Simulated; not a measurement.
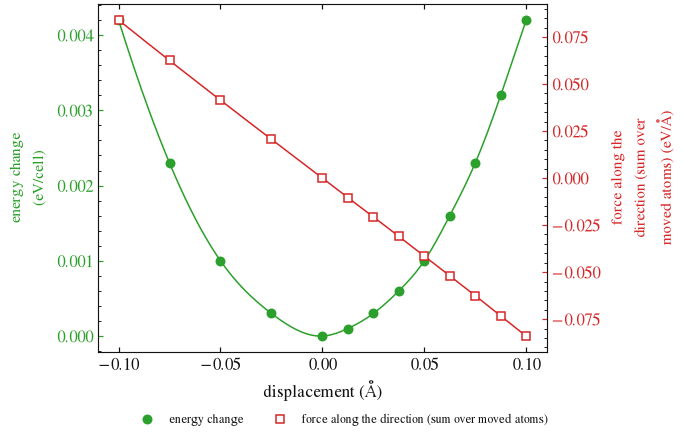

Computed with an electronic-structure code: all atoms of one element of a crystal moved along a line, all else fixed, by plane-wave density functional theory with PAW datasets, free energies less that of the undisturbed cell; scalar-relativistic. Level: LDA, no spin polarisation.

```json
{"setting": "wave cutoff", "value": "420 eV"}
{"setting": "k mesh", "value": "6×6×6"}
{"setting": "occupations", "value": "Gaussian"}
{"setting": "smearing width", "value": "0.05 eV"}
{"setting": "k shift", "value": "(0, 0, 0) (mesh steps)"}
{"setting": "start", "value": "as given"}
{"setting": "moved element", "value": "Rb"}
{"setting": "direction", "value": "(0.5774, 0.5774, 0.5774) (Cartesian unit vector)"}
```

Starting cell:
```yaml
crystal:
  lattice:
    - [4.54700, 0.00000, 0.00000]
    - [0.00000, 4.54700, 0.00000]
    - [0.00000, 0.00000, 4.54700]
  atoms:
    - { symbol: Rb, position: [0.00000, 0.00000, 0.00000] }
    - { symbol: Ca, position: [0.50000, 0.50000, 0.50000] }
    - { symbol: H, position: [0.00000, 0.50000, 0.50000] }
    - { symbol: H, position: [0.50000, 0.00000, 0.50000] }
    - { symbol: H, position: [0.50000, 0.50000, 0.00000] }
```

Figure. Energy change and force along the direction (sum over moved atoms) against displacement for RbCaH₃, space group Pm-3m (No. 221).

The points at displacement −0.075, −0.025, 0.05 and 0.1 follow from computed ones by symmetry.

The energy change is 0.0042 eV/cell at displacement −0.1000 Å and 0.0042 eV/cell at 0.1000 Å; the lowest computed point is at displacement 0.0000 Å (0.0000 eV/cell), and no other minimum shows. The force along the direction (sum over moved atoms) falls from 0.0840 eV/Å at displacement −0.1000 Å to −0.0840 eV/Å at 0.1000 Å, and changes sign near 0.000 Å. The harmonic force constant k (E = k x²/2 near the start) is 0.825 eV/Å².

Note: reference crystal is not relaxed.

Run times: 9 of the runs behind this (LDA single point; inputs of 5 atoms) took 2.8 to 4.4 s of wall time each (median 4.3 s), on one thread of Arm Neoverse N1 or Arm Neoverse V1. Launch command: `dft run input.yaml --threads 1 --pin off --max-ram 2560MiB --backend cpu --events-out ev --progress --plain --runs-dir out`. The hosts were shared with other jobs. The program was a development build.
